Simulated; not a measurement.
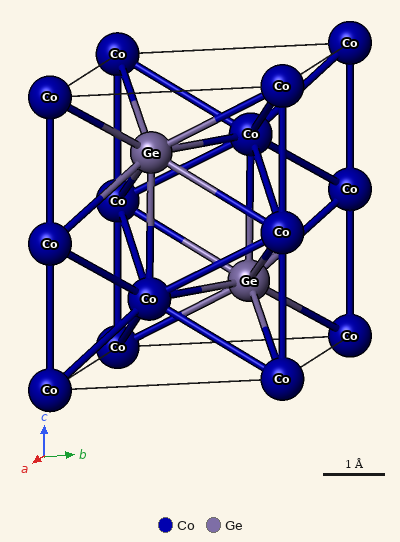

*The structure as given in the input (ball-and-stick view of the cell of the calculation, seen slightly off an axis). An atom can appear more than once, as a periodic image.*

Near neighbours in the periodic cell (some may lie outside the picture): Co has 6 Co at 2.58 to 2.62 Å and 5 Ge at 2.27 to 2.45 Å; Co has 8 Co at 2.45 to 2.62 Å and 6 Ge at 2.55 to 2.64 Å; Ge has 11 Co at 2.27 to 2.64 Å.

## Run report: Co$_{2}$Ge, geometry relaxation

- system: Co$_{2}$Ge (P2₁/m, 6 atoms in the cell)
- method: DFT PBEsol, scalar-relativistic, plane waves, PAW

The structure derives from a Materials Project entry. The run did not end well. It belongs to a series of runs on one base structure; here: uniaxial strain along a, b, c and atoms relaxed: +3.0 %.

### Input file
```yaml
crystal:
  lattice:
    - [4.0658408368, 0.0, 0.0]
    - [-2.0329204184, 3.3929252831, 0.0]
    - [0.0, 0.0, 4.8945245407]
  atoms:
    - { symbol: Co, position: [0.6643368435, 0.3297038853, 0.25] }
    - { symbol: Co, position: [0.0, 0.0, 0.5] }
    - { symbol: Co, position: [0.0, 0.0, 0.0] }
    - { symbol: Co, position: [0.3356631565, 0.6702961147, 0.75] }
    - { symbol: Ge, position: [0.329145307, 0.6601124079, 0.25] }
    - { symbol: Ge, position: [0.670854693, 0.3398875921, 0.75] }
basis:
  ecutwfc: 420
kpoints:
  mp_grid: { grid: [12, 12, 8] }
hamiltonian:
  xc: pbesol
scf:
  occupations: { method: gaussian, width: 0.1 }
output:
  forces: true
  stress: true
  eigenvalues: true
relax:
  adjacent_minimum: "off"
  f_tol: 0.008
  max_steps: 40
  cell: { stress_tol: 0.015, fix: [a, angles] }
```

Hardware: 1 thread of Arm Neoverse V2, 24 GiB of memory available, shared host.

Launch command:
```bash
dft run input.yaml --threads 1 --pin off --max-ram 2560MiB --backend cpu --events-out ev --progress --plain --runs-dir out
```

### The program's output
```
Engine: dft, aarch64-unknown-linux-gnu
Pseudopotentials: kind: paw
Pseudopotential: Co, paw, valence charge 17, recommended cutoff 420 eV (normal), Co.paw
Pseudopotential: Ge, paw, valence charge 14, recommended cutoff 420 eV (normal), Ge.paw
Functional definition: PBEsol
  exchange = pbesol_x
  correlation = pbesol_c
Crystal: 6 atoms, lattice volume = 67.520 Å³
Basis set: ecut = 420 eV, 1341 PW (Γ), exchange–correlation on 60×54×72 points (8 copies of the dense FFT grid, shifted against one another)
Bands: 58, of which v1, the nominal top of the filled ones, is band 48 counted from 1 (47 counted from 0)
Symmetry: 4 space group operations
Space group: P21/m (ITA 11), of the structure as read, at distance tolerance 4.1e-5 Å
k-points: 370 of 1152
Non-local potential: Co, projectors of the file, l = 0: 3, l = 1: 2, l = 2: 3, l = 3: 1
Non-local potential: Ge, projectors of the file, l = 0: 2, l = 1: 2, l = 2: 3, l = 3: 1
PAW form: soft (Blöchl's): semilocal exchange-correlation on the pseudo side does not see the compensation charge
PAW frozen core: Co, regenerated for the run's functional, and the local potential with it (the file was generated under x = pbe(κ = 0.804, μ = 0.2195149727645171), c = pbe(β = 0.06672455060314922))
PAW frozen core: Ge, regenerated for the run's functional, and the local potential with it (the file was generated under x = pbe(κ = 0.804, μ = 0.2195149727645171), c = pbe(β = 0.06672455060314922))
PAW one-centre angular grid: Co, 590 points (default); XC on 64 Gauss nodes
PAW one-centre angular grid: Ge, 590 points (default); XC on 64 Gauss nodes
Initial density: superposition of atomic densities (neutral atoms: chi_scale 0, normalization atom), corrected by the library's trained network
Initial wavefunctions: pseudopotential atomic-orbital guess
Functional: x = pbesol(κ = 0.804, μ = 0.12345679012345678), c = pbesol(β = 0.046)
SCF iter   1: F=—  HF=-28879.901595 eV  |F-HF|=—  |Δ(HF+E_count)|=         —  Δρ=2.51e-2  dr2=2.31e-1  ethr=1.77e-3  ⟨swp⟩=5.6  Hψ=67382  notcnv=0  defer=306
preconditioner: auto → Kerker (q_TF=auto, 2.893 Å⁻¹)  [metal: Δε(μ)=0.001 eV  Ē_g=13.569 eV  σ=0.100 eV  W_gap=0.01  n_scr=22 (ndim 8)  ℏωp=36.2 eV  f_vac=0.000  D(μ)=5.88/eV (n_scr^D=72)]
SCF iter   2: F=—  HF=-28879.867836 eV  |F-HF|=—  |Δ(HF+E_count)|=   3.38e-2  Δρ=7.44e-3  dr2=2.35e-2  ethr=2.40e-4  ⟨swp⟩=2.7  Hψ=32832  notcnv=0  defer=1186
SCF iter   3: F=—  HF=-28879.864703 eV  |F-HF|=—  |Δ(HF+E_count)|=   3.13e-3  Δρ=1.89e-3  dr2=1.98e-3  ethr=2.45e-5  ⟨swp⟩=1.6  Hψ=21988  notcnv=0  defer=1186
SCF iter   4: F=—  HF=-28879.864374 eV  |F-HF|=—  |Δ(HF+E_count)|=   3.29e-4  Δρ=4.43e-4  dr2=1.26e-4  ethr=2.06e-6  ⟨swp⟩=2.1  Hψ=31538  notcnv=0  defer=1186
SCF iter   5: F=—  HF=-28879.864374 eV  |F-HF|=—  |Δ(HF+E_count)|=   7.26e-7  Δρ=2.67e-4  dr2=2.41e-5  ethr=1.31e-7  ⟨swp⟩=2.0  Hψ=31911  notcnv=0  defer=1186
SCF iter   6: F=—  HF=-28879.864377 eV  |F-HF|=—  |Δ(HF+E_count)|=   2.94e-6  Δρ=1.06e-4  dr2=5.53e-6  ethr=2.51e-8  ⟨swp⟩=2.0  Hψ=28804  notcnv=0  defer=1186
SCF iter   7: F=—  HF=-28879.864377 eV  |F-HF|=—  |Δ(HF+E_count)|=   8.50e-8  Δρ=3.36e-5  dr2=9.33e-7  ethr=5.76e-9  ⟨swp⟩=2.2  Hψ=37960  notcnv=0  defer=1186
SCF iter   8: F=-28879.864376 eV  HF=-28879.864376 eV  |F-HF|=8.34e-8  |Δ(HF+E_count)|=   1.97e-7  Δρ=1.32e-5  dr2=9.49e-8  ethr=1.04e-10  ⟨swp⟩=7.6  Hψ=98664  notcnv=0
SCF 1 converged in 8 iterations: F = -28879.864376 eV  dr2 = 9.49e-8
  greatest PAW one-centre occupation: 1.001 electrons in one spin orbital (limit 2), on the Co atom at site 3 (counted from 0), in its partial waves of l = 1
relax step   1: F+E_penalty+E_count = -28879.86437625 eV  Δ(F+E_penalty+E_count) = +0.000e0 eV  max|allowed force component| = 2.225e-1 eV/Å  Δτ_max = 0.0000 Å  P = -3.348 GPa  Ω = 67.520 Å³  fix = [a, alpha, beta, gamma]  reactions: a -8.595 GPa; gamma +0.676 GPa/rad  (8 SCF iters, dr2 threshold 1.00e-7 eV, accepted)
Crystal: 6 atoms, lattice volume = 67.390 Å³
Basis set: ecut = 420 eV, 1337 PW (Γ), exchange–correlation on 60×54×72 points (8 copies of the dense FFT grid, shifted against one another)
Initial density: handed on by an earlier stage of this run
Initial wavefunctions: those handed on with the density
iter 1 solved again at ethr=2.79e-7 eV; its pass at ethr=3.10e-3 eV (dr2=2.68e-4 eV) is discarded
SCF iter   1: F=—  HF=-28879.871441 eV  |F-HF|=—  |Δ(HF+E_count)|=         —  Δρ=1.16e-3  dr2=3.14e-4  ethr=2.79e-7  ⟨swp⟩=3.1  Hψ=95407  notcnv=0
preconditioner: auto → Kerker (q_TF=auto, 2.894 Å⁻¹)  [metal: Δε(μ)=0.002 eV  Ē_g=13.582 eV  σ=0.100 eV  W_gap=0.01  n_scr=22 (ndim 8)  ℏωp=36.2 eV  f_vac=0.000  D(μ)=6.17/eV (n_scr^D=76)]
SCF iter   2: F=—  HF=-28879.871391 eV  |F-HF|=—  |Δ(HF+E_count)|=   4.98e-5  Δρ=6.02e-4  dr2=9.85e-5  ethr=2.79e-7  ⟨swp⟩=1.0  Hψ=21460  notcnv=0
SCF iter   3: F=—  HF=-28879.871370 eV  |F-HF|=—  |Δ(HF+E_count)|=   2.17e-5  Δρ=1.23e-4  dr2=7.00e-6  ethr=1.03e-7  ⟨swp⟩=1.0  Hψ=21461  notcnv=0
SCF iter   4: F=—  HF=-28879.871368 eV  |F-HF|=—  |Δ(HF+E_count)|=   1.98e-6  Δρ=4.93e-5  dr2=9.98e-7  ethr=7.29e-9  ⟨swp⟩=2.0  Hψ=28517  notcnv=0
iter 5 did not close the SCF: its close was put off for the readings that it lacked (scf_convergence_deferred on its scf_iter line)
SCF iter   5: F=-28879.871368 eV  HF=-28879.871368 eV  |F-HF|=4.35e-8  |Δ(HF+E_count)|=   1.89e-7  Δρ=1.25e-5  dr2=5.01e-8  ethr=1.04e-9  ⟨swp⟩=2.3  Hψ=32402  notcnv=0
SCF iter   6: F=-28879.871368 eV  HF=-28879.871368 eV  |F-HF|=7.83e-9  |Δ(HF+E_count)|=   1.29e-8  Δρ=4.35e-6  dr2=1.00e-8  ethr=5.22e-11  ⟨swp⟩=1.9  Hψ=67381  notcnv=0
SCF 2 converged in 6 iterations: F = -28879.871368 eV  dr2 = 1.00e-8
relax step   2: F+E_penalty+E_count = -28879.87136755 eV  Δ(F+E_penalty+E_count) = -6.991e-3 eV  max|allowed force component| = 1.548e-1 eV/Å  Δτ_max = 0.0095 Å  P = -2.853 GPa  Ω = 67.390 Å³  energy of the carried Pulay correction = +1.057e-4 eV  fix = [a, alpha, beta, gamma]  reactions: a -7.686 GPa; gamma +0.579 GPa/rad  (6 SCF iters, dr2 threshold 6.00e-7 eV, accepted)
```

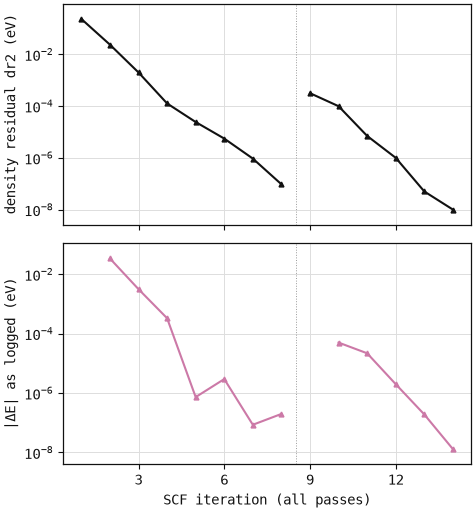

*Convergence of the self-consistent field: density residual dr2 and size of the energy change against the SCF iteration. The dotted lines part the SCF passes of the relaxation: geometry steps, rejected trials and re-solves on a re-selected basis.*

The passes take 8 and 6 iterations.

```
Crystal: 6 atoms, lattice volume = 67.117 Å³
```

### Trajectory as extended XYZ (Å, eV, eV/Å), 2 frames, from step=1 to step=2
```
6
Lattice="4.0658 0.0000 0.0000 -2.0329 3.3929 0.0000 0.0000 0.0000 4.8945" Properties=species:S:1:pos:R:3:forces:R:3 step=1 energy=-28879.86438 pressure_GPa=-3.35
Co    2.0308    1.1187    1.2236   -0.0080   0.0489   0.0000
Co    0.0000    0.0000    2.4473    0.0000   0.0000   0.0000
Co    0.0000    0.0000    0.0000    0.0000   0.0000   0.0000
Co    0.0021    2.2743    3.6709    0.0080  -0.0489   0.0000
Ge   -0.0037    2.2397    1.2236    0.0234  -0.2225   0.0000
Ge    2.0366    1.1532    3.6709   -0.0234   0.2225   0.0000
6
Lattice="4.0658 0.0042 0.0000 -2.0294 3.3790 0.0000 0.0000 0.0000 4.9021" Properties=species:S:1:pos:R:3:forces:R:3 step=2 energy=-28879.87137 pressure_GPa=-2.85
Co    2.0327    1.1140    1.2255   -0.0076   0.0071   0.0000
Co    0.0000    0.0000    2.4511    0.0000   0.0000   0.0000
Co    0.0000    0.0000    0.0000    0.0000   0.0000   0.0000
Co    0.0037    2.2692    3.6766    0.0076  -0.0071   0.0000
Ge   -0.0009    2.2225    1.2255    0.0028  -0.1548   0.0000
Ge    2.0374    1.1608    3.6766   -0.0028   0.1548   0.0000
```

### Outcome

```csv
quantity,value
outcome,stopped at the time limit
space group (tolerance 0.01 Å),P2₁/m (11)
final cell,"a = 4.066 Å, b = 3.942 Å, c = 4.902 Å, α = 90.00°, β = 90.00°, γ = 120.93°"
wall time,3.2 min
peak memory,1.2 GiB
```

### Diagnosis

The run was cut off by its time limit, so the output is incomplete.
